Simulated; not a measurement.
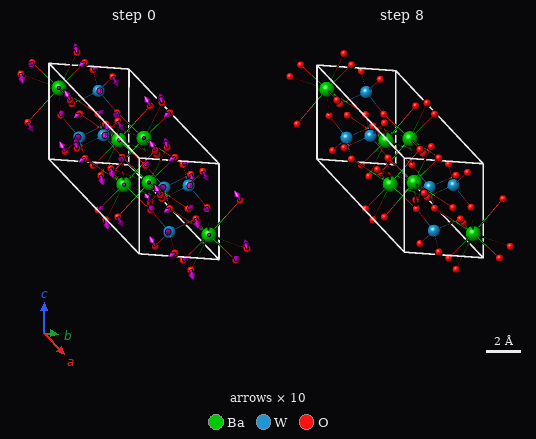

The structure of solid BaWO4 (built on the database structure type) before (left) and after (right) a relaxation, at one scale. The purple arrows give the displacements (the part carried along by the change of the cell is left out), 10 times their true length.

Style: ball-and-stick. Shown: the conventional cell (2 times the calculation's cell), from a free direction. Lengths and directions refer to the drawn axes.

Theory: DFT, PBEsol, plane waves, PAW.

Input
```yaml
crystal:
  lattice:
    - [4.0614990892, -6.365982, 0.0]
    - [4.0614990892, 6.365982, 0.0]
    - [-4.0080547132, 0.0, 4.0643706322]
  atoms:
    - { symbol: Ba, position: [0.873702, 0.126298, 0.75] }
    - { symbol: Ba, position: [0.126298, 0.873702, 0.25] }
    - { symbol: W, position: [0.378957, 0.621043, 0.75] }
    - { symbol: W, position: [0.621043, 0.378957, 0.25] }
    - { symbol: O, position: [0.567584, 0.164534, 0.341947] }
    - { symbol: O, position: [0.835466, 0.432416, 0.158053] }
    - { symbol: O, position: [0.432416, 0.835466, 0.658053] }
    - { symbol: O, position: [0.164534, 0.567584, 0.841947] }
    - { symbol: O, position: [0.231046, 0.317223, 0.383674] }
    - { symbol: O, position: [0.682777, 0.768954, 0.116326] }
    - { symbol: O, position: [0.768954, 0.682777, 0.616326] }
    - { symbol: O, position: [0.317223, 0.231046, 0.883674] }
kpoints:
  mp_grid: { grid: [4, 4, 6] }
hamiltonian:
  xc: pbesol
scf:
  occupations: { method: fermi_dirac, width: 0.03 }
relax:
  f_tol: 0.01
  cell: {}
  max_steps: 120
```

Command:
```bash
dft run input.yaml --threads 4 --pin off --max-ram 4608MiB --backend cpu --events-out ev --progress --plain --runs-dir out
```

Question: Describe what moved and what it gained.

Answer: The largest moves relative to the cell, 0.080 Å, are those of O9, O10, O11 and O12. O10 goes along [2 1 −3]. By element the largest moves are O 0.080 Å, W 0.049 Å, Ba 0.016 Å. Cell: a 8.123 → 7.928 Å (−2.4 %), b 12.732 → 12.554 Å (−1.4 %), c 5.708 → 5.606 Å (−1.8 %), β 134.6° → 135.0°. Volume −6.1 %. Near-neighbour distances that change, for instance: Ba1–O5 2.803 → 2.715 Å, Ba1–O11 2.794 → 2.715 Å, Ba1–O10 2.802 → 2.758 Å, W3–O10 1.827 → 1.787 Å. Bond angles that change, for instance: Ba2–O10–W3 134.4° → 137.4°, O11–W4–O12 114.2° → 112.1°. The space group (tolerance 0.01 Å) goes from C2/c (No. 15) to I4_1/a (No. 88). Over 6 accepted moves (8 points after the start) the energy falls by 30.3 meV per atom. Largest force component: 1.1 eV/Å at the start, 0.001 eV/Å at the end. Pressure: −8.06 GPa at the start and −0.02 GPa at the end. The SCF was repeated twice at an unchanged geometry on a basis and grid sized afresh for the cell, which shifted the energy by 2.3 meV per atom at most.

Timing: the PBEsol relaxation behind this (12 atoms in its input) took 68 s of wall time on 4 threads of Arm Neoverse V1, with a peak memory of 0.86 GiB. The host was shared, so the time is rough. The program was a development build.
